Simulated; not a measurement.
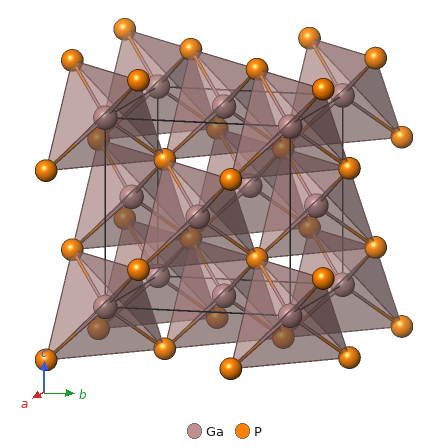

System: GaP, space group F-43m (No. 216). The picture shows the conventional cell.

Starting cell:
```
Ga P
1.0
     0.00000    2.72161    2.72161
     2.72161    0.00000    2.72161
     2.72161    2.72161    0.00000
Ga P
1 1
Direct
  0.00000 0.00000 0.00000
  0.75000 0.75000 0.75000
```

Computed with an electronic-structure code: plane-wave density functional theory, PAW datasets, Gaussian smearing 0.05 eV: equation of state, the given zero-pressure cell scaled in volume with shape and atoms relaxed (as far as symmetry leaves them free). Level: PBE with D3(BJ), no spin polarisation. The state reached is without moments.

exact exchange fraction 0; fraction rule fixed; exchange screening 0 1/Å; wave cutoff 420 eV; k mesh 8×8×8.

V(given) is 20.16 Å³/atom.

What does the calculation give for the energy above the given cell against V/V(given)? The V/V(given) takes the values 0.96, 0.98, 1.00, 1.02, 1.04.

The energy above the given cell is 9.76 meV/atom at V/V(given) 0.96 and 7.30 meV/atom at 1.04; the lowest computed point is at V/V(given) 1.00 (0.00 meV/atom), and no other minimum shows among the points. The bulk modulus is 83.9 GPa. The bulk modulus pressure slope is 4.47. The gap on the k mesh is 1.64 eV.

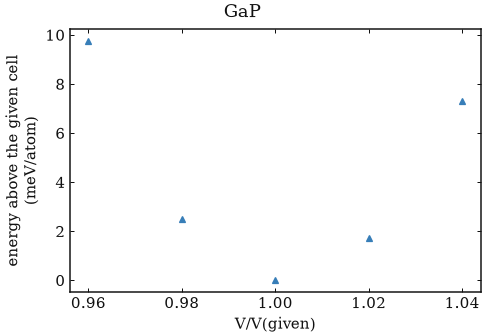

Time and hardware: 5 of the runs behind this (inputs of 2 atoms) needed 0.58 to 0.64 s of wall time each (median 0.59 s), on 4 threads of Arm Neoverse V1. Launch command: `dft run input.yaml --threads 4 --pin off --max-ram 8192MiB --backend cpu --events-out ev --progress --plain --runs-dir out`. The hosts were shared with other jobs. The program was a development build.
